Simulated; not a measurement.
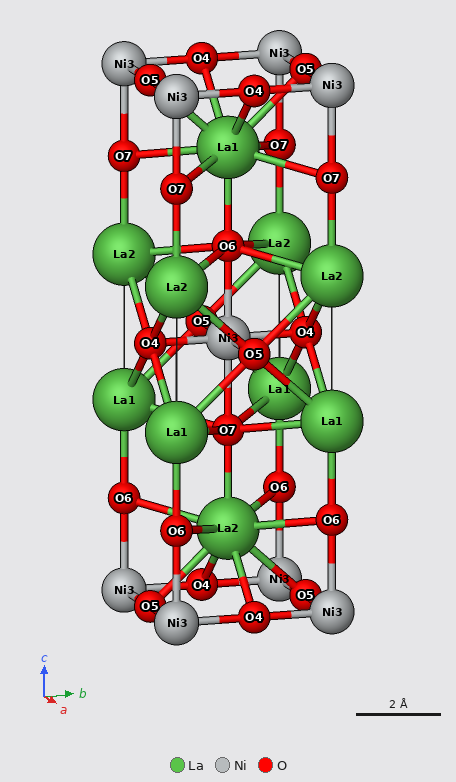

**Figure 1.** The structure as given in the input (ball-and-stick view of the cell 2 times as large as that of the calculation, set on its symmetry axes, seen slightly off an axis; atoms are numbered from 1 in the order of the input).

# La2NiO4: single-point calculation

La2NiO4 (I4/mmm, 7 atoms in the cell), computed with DFT, r2SCAN, plane waves, PAW, spin-polarised.

The structure derives from an entry of the Crystallography Open Database. Figures and captions count atoms from 1; the log counts them from 0 in places.

The program's output:
```
basis.fft_grid_basis auto: the FFT boxes are laid along the combinations [[1, 0, 1], [0, 1, 1], [0, 0, 1]] of the cell's own vectors, 3.928, 3.928 and 7.020 Å long. The dense box has 30×30×54 points. Along the cell's own vectors, as sized, it would have 54×54×54, 3.24 times as many. Of the 16 symmetry operations that the crystal satisfies within crystal.symmetry.tolerance (time reversal apart; of a slab, those that keep its plane) the dense box along the cell's own vectors carries 16, and the one as laid loses 12 of those. basis.fft_grid_basis: typed keeps the cell's own vectors: state it where this run's energies or levels are differenced outside the engine with another run's, or held beside a run that keeps those vectors.
Engine: dft, x86_64-unknown-linux-gnu
Pseudopotentials: kind: paw
Pseudopotential: La, paw, valence charge 11, recommended cutoff 500 eV (meta_gga), La.paw
Pseudopotential: Ni, paw, valence charge 18, recommended cutoff 500 eV (meta_gga), Ni.paw
Pseudopotential: O, paw, valence charge 6, recommended cutoff 500 eV (meta_gga), O.paw
Functional definition: r2SCAN
  parameter k0 = 0.174
  parameter k1 = 0.065
  parameter a1 = 4.9479
  exchange = r2scan_x(k0 = k0, k1 = k1, a1 = a1)
  correlation = r2scan_c
Crystal: 7 atoms, lattice volume = 99.469 Å³
Basis set: ecut = 500 eV, 2495 PW (Γ), FFT grids on a1+a3, a2+a3, a3, exchange–correlation on 120×120×216 points (64 copies of the dense FFT grid, shifted against one another)
Bands: 40, of which v1, the nominal top of the filled ones, is band 32 counted from 1 (31 counted from 0)
Symmetry: 16 space group operations
Space group: I4/mmm (ITA 139), of the structure as read, at distance tolerance 4.6e-5 Å
Magnetic group: BNS 139.531 (UNI 1191), of the structure as read, at distance tolerance 4.6e-5 Å
k-points: 30 of 216
Non-local potential: La, projectors of the file, l = 0: 3, l = 1: 2, l = 2: 2, l = 3: 3
Non-local potential: Ni, projectors of the file, l = 0: 3, l = 1: 2, l = 2: 3, l = 3: 1
Non-local potential: O, projectors of the file, l = 0: 2, l = 1: 2, l = 2: 1
PAW form: soft (Blöchl's): semilocal exchange-correlation on the pseudo side does not see the compensation charge
PAW frozen core: La, regenerated for the run's functional (the file was generated under x = pbe(κ = 0.804, μ = 0.2195149727645171), c = pbe(β = 0.06672455060314922))
PAW frozen core: Ni, regenerated for the run's functional (the file was generated under x = pbe(κ = 0.804, μ = 0.2195149727645171), c = pbe(β = 0.06672455060314922))
PAW frozen core: O, regenerated for the run's functional (the file was generated under x = pbe(κ = 0.804, μ = 0.2195149727645171), c = pbe(β = 0.06672455060314922))
PAW one-centre angular grid: La, 974 points (default); XC on 160 Gauss nodes
PAW one-centre angular grid: Ni, 590 points (default); XC on 160 Gauss nodes
PAW one-centre angular grid: O, 302 points (default); XC on 160 Gauss nodes
Initial density: superposition of atomic densities (chi_scale 0.3, normalization cell, long waves kept (reshape's long-wave potential 0.22 eV rms))
Starting moments: Σ|m| = 1.6 μB on 1 of 7 sites
Initial wavefunctions: pseudopotential atomic-orbital guess
Functional: x = r2scan, c = r2scan; τ floored in thin density (d = 2e-4 eV/Å³)
SCF iter   1: F=—  HF=-20794.497935 eV  |F-HF|=—  |Δ(HF+E_count)|=         —  Δρ=6.70e-1 (↑6.70e-1 ↓6.38e-1)  dr2=2.43e3  dr2_τ=7.39e0  dr2_m=5.52e-1  M=1.743 μB ∫|m|=2.001 μB  β_m=1.00  ethr=3.10e-3  ⟨swp⟩=6.2  Hψ=9587  notcnv=0
Mixer restart at iter 1: flushing history
preconditioner: auto → Kerker (q_TF=auto, 2.535 Å⁻¹)  [metal: Δε(μ)=0.001 eV  Ē_g=7.054 eV  σ=0.025 eV  W_gap=0.01  n_scr=32 (ndim 8)  ℏωp=26.8 eV  f_vac=0.000  D(μ)=85.19/eV (n_scr^D=3216)]
spin=Collinear: Kerker preconditioning applied to the charge; magnetization (m = ρ↑ − ρ↓) channel mixes plain (no charge-response kernel on spin).
SCF iter   2: F=—  HF=-20677.448174 eV  |F-HF|=—  |Δ(HF+E_count)|=    1.17e2  Δρ=1.56e-1 (↑1.56e-1 ↓1.21e-1)  dr2=5.75e1  dr2_τ=7.71e0  dr2_m=5.04e-1  M=1.500 μB ∫|m|=1.566 μB  β_m=1.00  ethr=3.10e-3  ⟨swp⟩=16.4  Hψ=24602  notcnv=0  defer=96  κ⁻¹=1.0e0(r=1)
preconditioner: auto → Resta (q_TF=auto, 2.535 Å⁻¹)  ε∞=4.5  [insulator: Δε(μ)=0.061 eV  Ē_g=14.888 eV  σ=0.025 eV  W_gap=0.51  n_scr=32 (ndim 8)  ℏωp=27.9 eV  f_vac=0.000  D(μ)=1.93/eV (n_scr^D=10)  ε∞_Penn≈4.5]
spin=Collinear: Resta preconditioning applied to the charge; magnetization (m = ρ↑ − ρ↓) channel mixes plain (no charge-response kernel on spin).
SCF iter   3: F=—  HF=-20673.643198 eV  |F-HF|=—  |Δ(HF+E_count)|=    3.80e0  Δρ=1.06e-1 (↑1.06e-1 ↓9.92e-2)  dr2=3.15e1  dr2_τ=1.53e-1  dr2_m=8.32e-2  M=1.643 μB ∫|m|=1.693 μB  β_m=1.00  ethr=3.10e-3  ⟨swp⟩=6.9  Hψ=6078  notcnv=0  defer=128  κ⁻¹=2.1e-3(r=2)
SCF iter   4: F=—  HF=-20665.768368 eV  |F-HF|=—  |Δ(HF+E_count)|=    7.87e0  Δρ=6.69e-2 (↑6.69e-2 ↓6.47e-2)  dr2=1.33e1  dr2_τ=3.94e-2  dr2_m=2.31e-3  M=1.724 μB ∫|m|=1.786 μB  β_m=1.00  ethr=3.10e-3  ⟨swp⟩=6.5  Hψ=5905  notcnv=0  defer=123  κ⁻¹=2.9e-4(r=3)
SCF iter   5: F=—  HF=-20659.170565 eV  |F-HF|=—  |Δ(HF+E_count)|=    6.60e0  Δρ=1.86e-2 (↑1.64e-2 ↓1.86e-2)  dr2=7.14e-1  dr2_τ=7.29e-3  dr2_m=2.03e-2  M=1.958 μB ∫|m|=2.026 μB  β_m=1.00  ethr=3.10e-3  ⟨swp⟩=10.3  Hψ=8714  notcnv=0  defer=212  κ⁻¹=4.1e-5(r=4)
SCF iter   6: F=—  HF=-20658.900759 eV  |F-HF|=—  |Δ(HF+E_count)|=   2.70e-1  Δρ=8.67e-3 (↑8.67e-3 ↓8.48e-3)  dr2=1.82e-1  dr2_τ=2.85e-3  dr2_m=3.76e-4  M=1.972 μB ∫|m|=2.050 μB  β_m=1.00  ethr=1.12e-3  ⟨swp⟩=9.4  Hψ=7208  notcnv=0  defer=250  κ⁻¹=3.3e-5(r=5)
SCF iter   7: F=—  HF=-20658.967206 eV  |F-HF|=—  |Δ(HF+E_count)|=         —  Δρ=5.80e-3 (↑5.56e-3 ↓5.80e-3)  dr2=1.10e-1  dr2_τ=5.64e-4  dr2_m=5.14e-4  M=1.973 μB ∫|m|=2.055 μB  β_m=1.00  ethr=2.84e-4  ⟨swp⟩=8.1  Hψ=5102  notcnv=0  defer=264
Mixer restart at iter 7: flushing history
SCF iter   8: F=—  HF=-20658.948103 eV  |F-HF|=—  |Δ(HF+E_count)|=   1.91e-2  Δρ=3.95e-3 (↑3.79e-3 ↓3.95e-3)  dr2=4.05e-2  dr2_τ=1.38e-3  dr2_m=5.50e-5  M=1.972 μB ∫|m|=2.055 μB  β_m=1.00  ethr=1.71e-4  ⟨swp⟩=7.5  Hψ=4905  notcnv=0  defer=270  κ⁻¹=1.0e0(r=1)
SCF iter   9: F=—  HF=-20658.946449 eV  |F-HF|=—  |Δ(HF+E_count)|=   1.65e-3  Δρ=2.02e-3 (↑1.90e-3 ↓2.02e-3)  dr2=7.54e-3  dr2_τ=3.01e-4  dr2_m=2.97e-5  M=1.972 μB ∫|m|=2.054 μB  β_m=1.00  ethr=6.32e-5  ⟨swp⟩=8.3  Hψ=6485  notcnv=0  defer=299  κ⁻¹=7.8e-2(r=2)
SCF iter  10: F=—  HF=-20658.949240 eV  |F-HF|=—  |Δ(HF+E_count)|=   2.79e-3  Δρ=7.79e-4 (↑7.52e-4 ↓7.79e-4)  dr2=1.26e-3  dr2_τ=3.51e-5  dr2_m=1.45e-6  M=1.972 μB ∫|m|=2.054 μB  β_m=1.00  ethr=1.18e-5  ⟨swp⟩=7.3  Hψ=6443  notcnv=0  defer=271  κ⁻¹=1.5e-2(r=3)
SCF iter  11: F=—  HF=-20658.950328 eV  |F-HF|=—  |Δ(HF+E_count)|=   1.09e-3  Δρ=3.54e-4 (↑3.45e-4 ↓3.54e-4)  dr2=3.46e-4  dr2_τ=4.99e-6  dr2_m=1.70e-7  M=1.972 μB ∫|m|=2.054 μB  β_m=1.00  ethr=1.97e-6  ⟨swp⟩=5.2  Hψ=5485  notcnv=0  defer=234  κ⁻¹=1.6e-3(r=4)
SCF iter  12: F=—  HF=-20658.950583 eV  |F-HF|=—  |Δ(HF+E_count)|=   2.54e-4  Δρ=1.20e-4 (↑1.12e-4 ↓1.20e-4)  dr2=2.67e-5  dr2_τ=3.57e-7  dr2_m=1.21e-7  M=1.972 μB ∫|m|=2.053 μB  β_m=1.00  ethr=5.40e-7  ⟨swp⟩=4.1  Hψ=5009  notcnv=0  defer=198  κ⁻¹=1.3e-4(r=5)
SCF iter  13: F=—  HF=-20658.950596 eV  |F-HF|=—  |Δ(HF+E_count)|=   1.30e-5  Δρ=6.81e-5 (↑6.18e-5 ↓6.81e-5)  dr2=9.91e-6  dr2_τ=1.36e-7  dr2_m=1.90e-8  M=1.972 μB ∫|m|=2.053 μB  β_m=1.00  ethr=4.18e-8  ⟨swp⟩=3.3  Hψ=3981  notcnv=0  defer=189  κ⁻¹=5.5e-5(r=6)
SCF iter  14: F=—  HF=-20658.950603 eV  |F-HF|=—  |Δ(HF+E_count)|=   7.69e-6  Δρ=3.08e-5 (↑3.08e-5 ↓3.06e-5)  dr2=2.44e-6  dr2_τ=1.95e-8  dr2_m=5.23e-9  M=1.972 μB ∫|m|=2.053 μB  β_m=1.00  ethr=1.55e-8  ⟨swp⟩=2.8  Hψ=4347  notcnv=0  defer=184  κ⁻¹=6.6e-6(r=7)
SCF iter  15: F=—  HF=-20658.950604 eV  |F-HF|=—  |Δ(HF+E_count)|=   9.65e-7  Δρ=1.10e-5 (↑9.18e-6 ↓1.10e-5)  dr2=1.65e-7  dr2_τ=2.11e-9  dr2_m=2.12e-9  M=1.972 μB ∫|m|=2.053 μB  β_m=1.00  ethr=3.81e-9  ⟨swp⟩=3.1  Hψ=4693  notcnv=0  defer=180  κ⁻¹=2.5e-6(r=8)
SCF iter  16: F=—  HF=-20658.950605 eV  |F-HF|=—  |Δ(HF+E_count)|=   2.56e-7  Δρ=5.67e-6 (↑5.51e-6 ↓5.67e-6)  dr2=5.89e-8  dr2_τ=5.13e-10  dr2_m=1.86e-10  M=1.972 μB ∫|m|=2.053 μB  β_m=1.00  ethr=2.58e-10  ⟨swp⟩=3.2  Hψ=4700  notcnv=0  defer=177  κ⁻¹=6.6e-7(r=8)
SCF iter  17: F=-20658.950605 eV  HF=-20658.950605 eV  |F-HF|=7.89e-9  |Δ(HF+E_count)|=   1.45e-7  Δρ=3.66e-6 (↑3.62e-6 ↓3.66e-6)  dr2=3.11e-8  dr2_τ=1.30e-10  dr2_m=1.30e-10  M=1.972 μB ∫|m|=2.053 μB  ethr=9.20e-11  ⟨swp⟩=20.3  Hψ=20340  notcnv=0
SCF 1 converged in 17 iterations: F = -20658.950605 eV  dr2 = 3.11e-8
  greatest PAW one-centre occupation: 1.003 electrons in one spin orbital (limit 2), on the Ni atom at site 2 (counted from 0), in its partial waves of l = 1
```

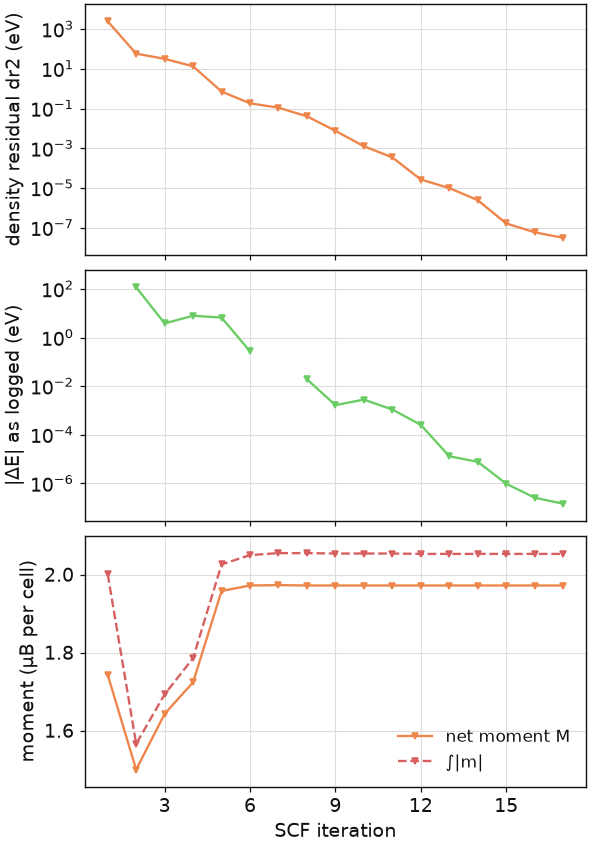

**Figure 2.** Convergence of the self-consistent field: density residual dr2, size of the energy change and magnetic moment against the SCF iteration. The residual falls at every step. The net moment goes from 1.7 to 2.0 μB per cell.

```
the search or the solves at the SCF's close seem to have found levels that the self-consistency loop had missed (the run counts 1). By its estimate they hold under 1e-12 electrons; where the run keeps them, the occupations were computed again with them
this state was not tested for a lower state beside it, because the mixer in use, unlike msr1, does not test its closes by its own steps (another_mixer; see scf.mixing.algorithm and scf.lower_state_search)
SCF converged after 17 iterations
Magnetization: 1.9723 μB (32.9861 up, 31.0139 down)
Absolute magnetization: 2.0538 μB (∫|ρ↑−ρ↓|, with the PAW one-centre terms)
Spin contamination: 0.0064 ħ² per cell (⟨S²⟩ above its minimum at these occupations)
Per-site moments (μB) at R_I (Å): [(0.0004879195482239722, 0.9936585761190002), (0.0004879195482240414, 0.9936585761189997), (1.6094269601117863, 0.81009159825), (0.09060288380700314, 0.81009159825), (0.09060288380700288, 0.81009159825), (0.06265203930491678, 0.9308899936875), (0.06265203930491714, 0.9308899936875006)]
Free energy (F): -20658.950605 eV
Harris-Foulkes:  -20658.950605 eV  (|F-HF|=7.89e-9)
Internal energy: -20658.950570 eV  (E = F + TS)
E sigma→0 (E₀):  -20658.950587 eV
Entropy (-TS):   -0.000035 eV (-0.005 meV/atom)
Fermi energy:    13.410744 eV
--- Per-component energies (eV) ---
  E_band       = -414.323440
  E_kinetic    = 1357.819507
  E_local      = -7399.525373  (includes V_loc(G=0)·N_el)
  E_nonlocal   = 1024.649023
  E_hartree    = 3122.089418
  E_xc         = -636.442857
  E_vxc        = -858.782143  (∫ρ·V_xc dr)
  E_paw        = -13160.653096  (= ΣΔE_a)
  E_vpaw       = -834.097368  (= ΣTr[D̂ρ^β])
  E_aug_tail   = 0.004434  (compensation charges beyond the density's cutoff)
  E_vtau       = 51.412875  (kinetic-family band-sum trace: ∫τ·v_τ [+ j·A + Jᵃ·Aᵃ] dr)
  E_ewald      = -4966.600818
  E_core_change = -0.290807  (= ΣΔE_core)
  E_smearing   = -0.000035  (= −TS)
  E_closure    = 0.000000  (closes the sum)
  Σ components = -20658.950605   (vs F -20658.950605, Δ=0.00e0)
--- Forces (eV/Å), atoms counted from 1 ---
  atom   1  La     0.00000000     0.00000000     0.62645727
  atom   2  La     0.00000000     0.00000000    -0.62645727
  atom   3  Ni    -0.00000000     0.00000000     0.00000000
  atom   4  O      0.00000000     0.00000000     0.00000000
  atom   5  O      0.00000000     0.00000000     0.00000000
  atom   6  O      0.00000000     0.00000000     0.42354425
  atom   7  O      0.00000000     0.00000000    -0.42354425
  max |Σ_I F_I| component: 5.55e-17 eV/Å
--- Stress (GPa, compression-positive) ---
       -7.145470      -0.000000       0.000000
       -0.000000      -7.145470      -0.000000
        0.000000       0.000000     -10.443852
  P = ⅓ Tr σ = -8.2449 GPa (-82.449 kbar)
--- Band table (eV; the first three rows and the last of 60) ---
  k-point 0 ↑: bands = ["-96.3796", "-55.3625", "-55.2317", "-55.2317", "-21.1039", "-20.9403", "-8.1126", "-6.8718", "-6.6059", "-6.5520", "-4.1355", "-4.1355", "-4.0863", "-4.0863", "-3.6141", "-3.1251", "7.0358", "7.0358", "7.1970", "7.3896", "8.3265", "8.7723", "8.7723", "9.1697", "9.1697", "9.2388", "9.4795", "9.7347", "9.7347", "9.7756", "9.9585", "9.9585", "10.1637", "13.8141", "14.7149", "14.7665", "15.2161", "15.2532", "15.3196", "15.3196"]
  k-point 1 ↑: bands = ["-96.3796", "-55.3625", "-55.2317", "-55.2317", "-21.0666", "-20.9283", "-7.9052", "-7.0633", "-6.8020", "-6.7785", "-4.2828", "-3.9976", "-3.9621", "-3.8325", "-3.5240", "-3.3221", "6.3621", "6.7395", "7.1703", "7.1991", "8.0440", "8.2400", "8.5917", "8.8076", "8.8804", "8.9108", "9.4220", "9.7107", "9.9751", "10.2915", "10.3259", "10.3596", "11.0507", "14.2475", "14.8772", "15.0818", "15.2445", "15.3106", "15.3567", "15.4010"]
  k-point 2 ↑: bands = ["-96.3797", "-55.3624", "-55.2319", "-55.2319", "-20.9936", "-20.9065", "-7.5283", "-7.1556", "-7.0415", "-6.8766", "-4.5617", "-4.1558", "-3.9235", "-3.7982", "-3.6953", "-3.4632", "5.3543", "6.1410", "6.7291", "7.3773", "7.6694", "7.8290", "8.5271", "8.5404", "8.6778", "9.3425", "9.5817", "9.7176", "10.6279", "10.6439", "10.6777", "11.0853", "12.6737", "14.9445", "14.9542", "15.1798", "15.2120", "15.2485", "15.3232", "15.3248"]
  k-point 29 ↓: bands = ["-93.3161", "-52.4486", "-52.3051", "-52.3051", "-21.0278", "-21.0178", "-7.9804", "-6.8545", "-6.3007", "-6.2099", "-4.2530", "-4.2530", "-3.9644", "-3.9644", "-3.5613", "-3.3429", "7.2271", "7.2271", "7.9266", "8.4643", "8.6373", "8.7807", "8.7807", "9.1949", "9.1949", "9.4005", "10.2204", "10.2204", "10.3661", "10.7290", "10.7290", "13.1511", "13.9599", "13.9628", "14.7053", "15.0207", "15.2060", "15.2795", "15.3257", "15.3257"]
```

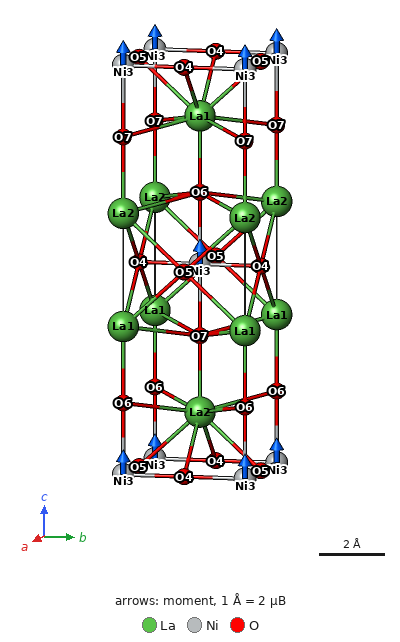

**Figure 3.** Magnetic moments of the sites as blue arrows (ball-and-stick view of the cell 2 times as large as that of the calculation, set on its symmetry axes, seen at an oblique angle; atoms are numbered from 1 in the order of the input); small moments hardly show. The run is collinear, so the axis drawn is arbitrary. Site moments: Ni3 (1.61 μB); O4, O5 (0.09 μB); O6, O7 (0.06 μB). They are counted near the atoms and needn't add up to the moment of the cell.

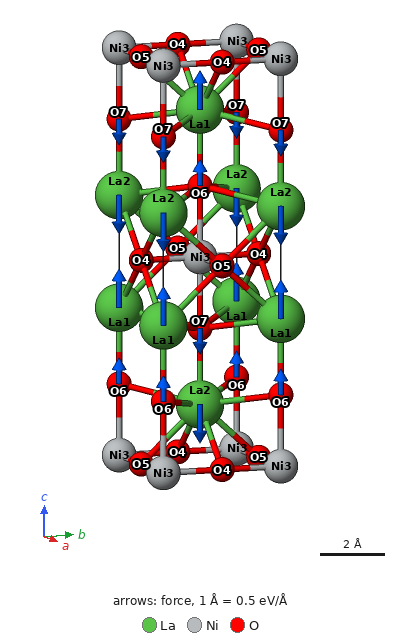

**Figure 4.** Forces on the atoms as blue arrows (ball-and-stick view of the cell 2 times as large as that of the calculation, set on its symmetry axes, seen slightly off an axis; atoms are numbered from 1 in the order of the input). The largest act on La1, La2 (0.63 eV/Å); O6, O7 (0.42 eV/Å). The geometry is not a stationary point of this energy.

This output came from the following input.

Input:
```yaml
crystal:
  lattice:
    - [-1.96385842, 1.96385842, 6.4477229]
    - [1.96385842, -1.96385842, 6.4477229]
    - [1.96385842, 1.96385842, -6.4477229]
  atoms:
    - { symbol: La, position: [0.3618, 0.3618, 0.0] }
    - { symbol: La, position: [0.6382, 0.6382, 0.0] }
    - { symbol: Ni, position: [0.0, 0.0, 0.0], spin: 1.6 }
    - { symbol: O, position: [0.5, 0.0, 0.5] }
    - { symbol: O, position: [0.0, 0.5, 0.5] }
    - { symbol: O, position: [0.175, 0.175, 0.0] }
    - { symbol: O, position: [0.825, 0.825, 0.0] }
kpoints:
  mp_grid: { grid: [6, 6, 6], shift: [0, 0, 0] }
magnetization:
  spin_polarized: true
scf:
  occupations: { method: fermi_dirac, width: 0.0252 }
  initial_density: { chi_scale: 0.3 }
hamiltonian:
  pseudopotentials: { kind: paw }
  xc: r2scan
basis:
  ecutwfc: 500
output:
  forces: true
  stress: true
  eigenvalues: true
```

Launch command:
```bash
dft run input.yaml --threads 1 --pin off --max-ram 2560MiB --backend cpu --events-out ev --progress --plain --runs-dir out
```

Results in brief:

```tsv
quantity	value
outcome	converged
space group (tolerance 0.01 Å)	I4/mmm (139)
electrons treated	64
free energy	−20658.9506 eV
Fermi energy	13.411 eV
net moment of the cell	1.97 μB
integrated absolute moment	2.05 μB
pressure	−8.24 GPa
largest force (length of the vector)	0.626 eV/Å
hardware	1 thread of Intel Xeon (Granite Rapids), 64 GiB of memory available, shared host
wall time	38 s
peak memory	0.83 GiB
```

Remarks:

Settings noted for this run: scf.initial_density.chi_scale set to 0.3. Warnings of the run: no lower state was ruled out. The cell is under a tension of 8.2 GPa at this level, so it is not at its volume of zero pressure.
